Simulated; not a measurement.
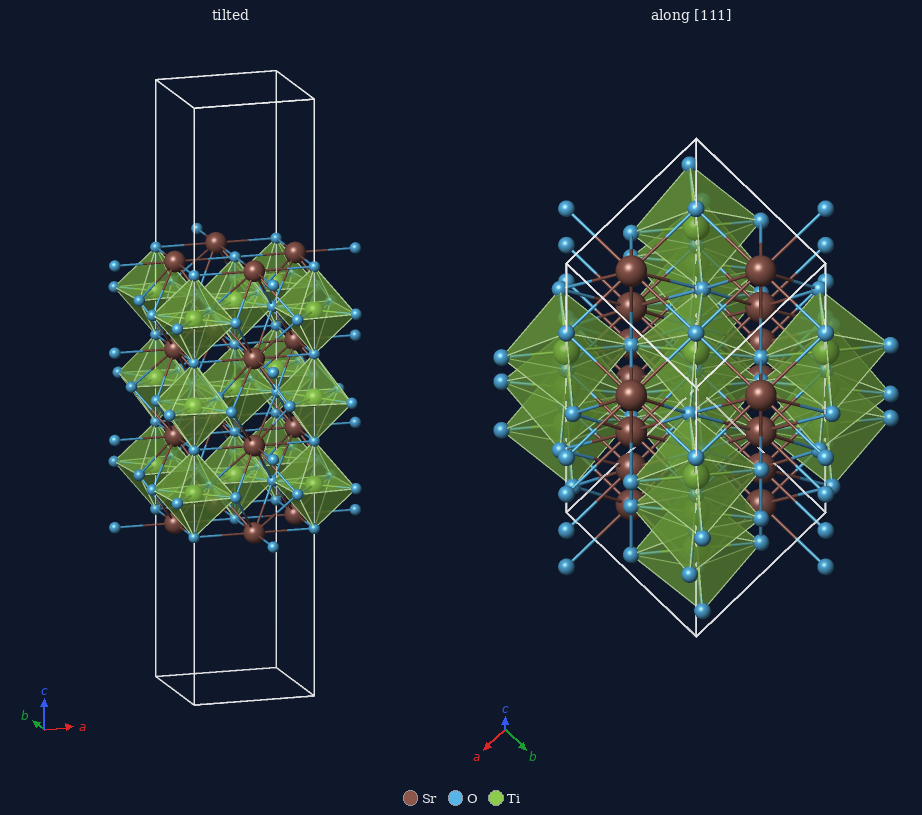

View slightly off an axis and along [111], drawn as a polyhedral model. Lines trace the edges of the simulation cell. Some atoms of the next cells are drawn as well.

What does the picture show?

- The stoichiometry is Sr$_{4}$Ti$_{3}$O$_{10}$.
- With Z = 2, the cell contains 8 Sr, 6 Ti, 20 O.
- The polyhedra are TiO6 octahedra; they share corners.
- The coordination shell of Ti holds six O in an octahedral arrangement. Sr takes two kinds of site: 4f with eight O; 4f with twelve O in a distorted cuboctahedral arrangement.
- Taking every contact within bonding distance, one finds O 5 to 6 (mean 5.8).
- The contacts within bonding distance build Sr4Ti3O10 layers parallel to (001).

The structure was taken from a structure based on an entry of the Crystallography Open Database, from which, or from its relaxed cell, a slab was cut. Earlier steps of the study may have refined or changed the cell and positions. The program was used for an electronic-structure calculation on it.

At this level of theory the cell isn't at rest (forces up to 1.4 eV/Å), so its distances can differ from those at equilibrium, the more so the softer the solid.

Run time: the PBEsol single point behind this (34 atoms in its input) needed 34 s (wall time) on 4 threads of Intel Xeon Platinum 8259CL (Skylake/Cascade Lake), with a peak memory of 2.9 GiB. The host was shared, so the time is rough. The program was a development build.
